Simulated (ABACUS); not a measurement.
## Run report: InP, geometry relaxation (part 3 of 3)

The same run, continued: InP (P6₃mc, 4 atoms in the cell); Kohn-Sham DFT of a periodic cell, rSCAN, SG15 ONCV 1.2 PBE, no spin polarisation (ABACUS 3.10.1); cutoff 1115.67 eV, 4×4×3 k-mesh, fermi-dirac of 0.05 eV. The structure derives from a Materials Project entry.

Geometry of the input (Å; fractional positions):
```
4.1681  0.0000  0.0000
-2.0841  3.6097  0.0000
0.0000  0.0000  6.8400
In 0.3333  0.6667  0.0002
In 0.6667  0.3333  0.5002
P  0.3333  0.6667  0.3748
P  0.6667  0.3333  0.8748
```

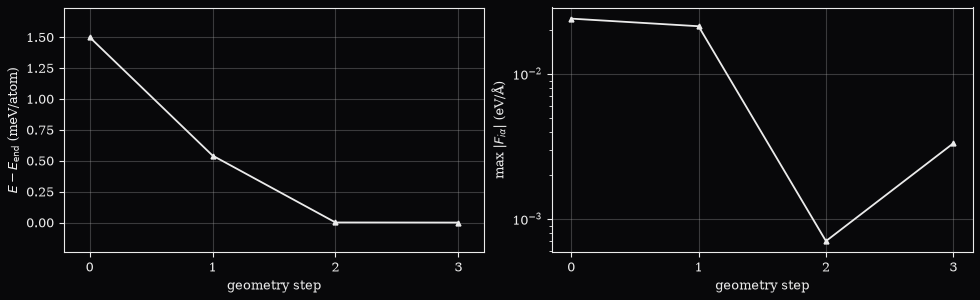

Figure 1. Progress of the relaxation, step by step (steps are counted from 0).

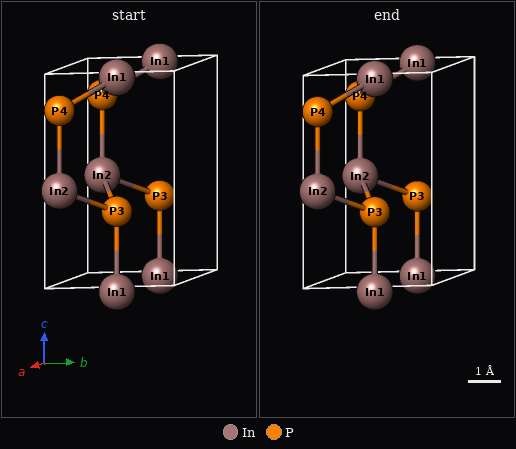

Figure 2. Before (left) and after (right) the relaxation, at one scale (ball-and-stick view of the cell of the calculation, repeated 2 × 1 × 1, seen slightly off an axis). No atom moves by more than 0.005 Å relative to the cell. The drawn cell changes as follows: a = b 4.168 → 4.149 Å (−0.5 %), c 6.840 → 6.792 Å (−0.7 %); the volume changes by −1.6 %. Distances before and after: In1–P3 2.562 → 2.543 Å, In1–P4 2.555 → 2.543 Å. The space group stays P6_3mc (No. 186). After 3 geometry steps the energy has fallen by 1.5 meV per atom. The largest force component goes from 0.024 to 0.0033 eV/Å. Pressure: −1.09 GPa at the start and 0.00 GPa at the end. (Atoms are counted from 1 in the order of the input.)

Results in brief:

```csv
quantity,value
outcome,converged
space group (tolerance 0.01 Å),P6₃mc (186)
electrons treated,36
free energy,−3186.5561 eV
Fermi energy,7.761 eV
gap on the k-point mesh,0.77 eV
pressure,0.00 GPa
final volume,101.24 Å³
largest force (length of the vector) at the end,0.003 eV/Å
final cell,"a = 4.149 Å, b = 4.149 Å, c = 6.792 Å, α = 90.00°, β = 90.00°, γ = 120.00°"
```

Hardware: 4 MPI ranks of Intel Xeon Platinum 8488C (Sapphire Rapids). The host was shared with other jobs.
